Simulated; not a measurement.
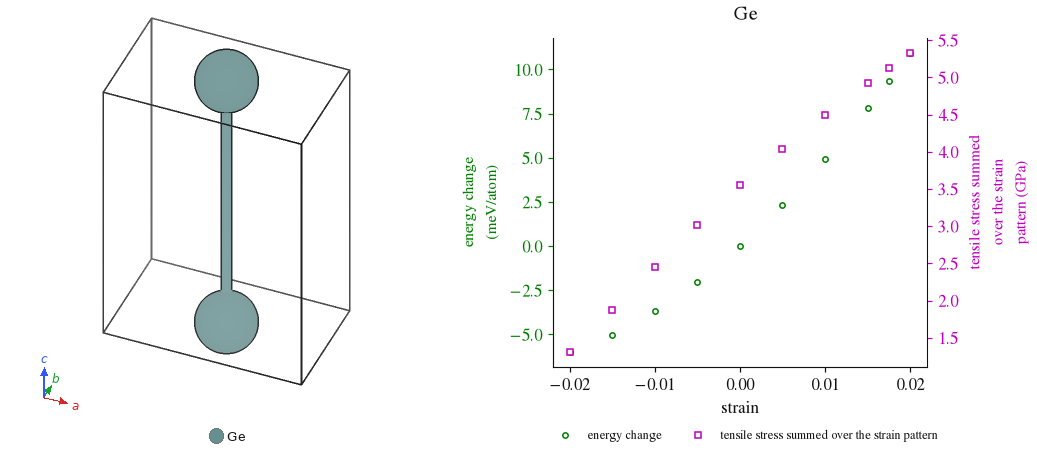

Plotted: energy change and tensile stress summed over the strain pattern against strain for Ge, space group Cmmm (No. 65). The cell is drawn beside the plot.

The given structure:
```
CELL_PARAMETERS angstrom
1.39715 -2.60052 0.00000
1.39715 2.60052 0.00000
0.00000 0.00000 2.69823
ATOMIC_POSITIONS crystal
Ge 0.50000 0.50000 0.00000
```

How it was computed, with an electronic-structure code: homogeneous strain of a crystal along one Voigt pattern with engineering shear, fractional coordinates fixed, by plane-wave density functional theory with PAW datasets, free energies less that of the undisturbed cell; scalar-relativistic. Level: r2SCAN, no spin polarisation.

wave cutoff 500 eV; k mesh 20×20×18; occupations Gaussian; smearing width 0.15 eV; k shift (0, 0, 0) (mesh steps); start as given; strain pattern (0, 1, 0, 0, 0, 0) (xx yy zz yz xz xy with engineering shear).

Tabulate the plotted points.

```json
{"strain": "-0.0200", "energy change (meV/atom)": "-5.98", "tensile stress summed over the strain pattern (GPa)": "1.311"}
{"strain": "-0.0150", "energy change (meV/atom)": "-5.01", "tensile stress summed over the strain pattern (GPa)": "1.879"}
{"strain": "-0.0100", "energy change (meV/atom)": "-3.68", "tensile stress summed over the strain pattern (GPa)": "2.452"}
{"strain": "-0.0050", "energy change (meV/atom)": "-2.01", "tensile stress summed over the strain pattern (GPa)": "3.016"}
{"strain": "0.0000", "energy change (meV/atom)": "0.00", "tensile stress summed over the strain pattern (GPa)": "3.548"}
{"strain": "0.0050", "energy change (meV/atom)": "2.32", "tensile stress summed over the strain pattern (GPa)": "4.039"}
{"strain": "0.0100", "energy change (meV/atom)": "4.94", "tensile stress summed over the strain pattern (GPa)": "4.493"}
{"strain": "0.0150", "energy change (meV/atom)": "7.82", "tensile stress summed over the strain pattern (GPa)": "4.921"}
{"strain": "0.0175", "energy change (meV/atom)": "9.35", "tensile stress summed over the strain pattern (GPa)": "5.128"}
{"strain": "0.0200", "energy change (meV/atom)": "10.95", "tensile stress summed over the strain pattern (GPa)": "5.332"}
```

Caveats: reference crystal is not relaxed.

Run times: 9 of the runs behind this (r2SCAN single point) took 12 to 17 s of wall time each (median 13 s), on one thread of Intel Xeon 6975P-C (Granite Rapids). Launch command: `dft run input.yaml --threads 1 --pin off --max-ram 2560MiB --backend cpu --events-out ev --progress --plain --runs-dir out`. The hosts were shared, so the times are rough. The program was a development build.
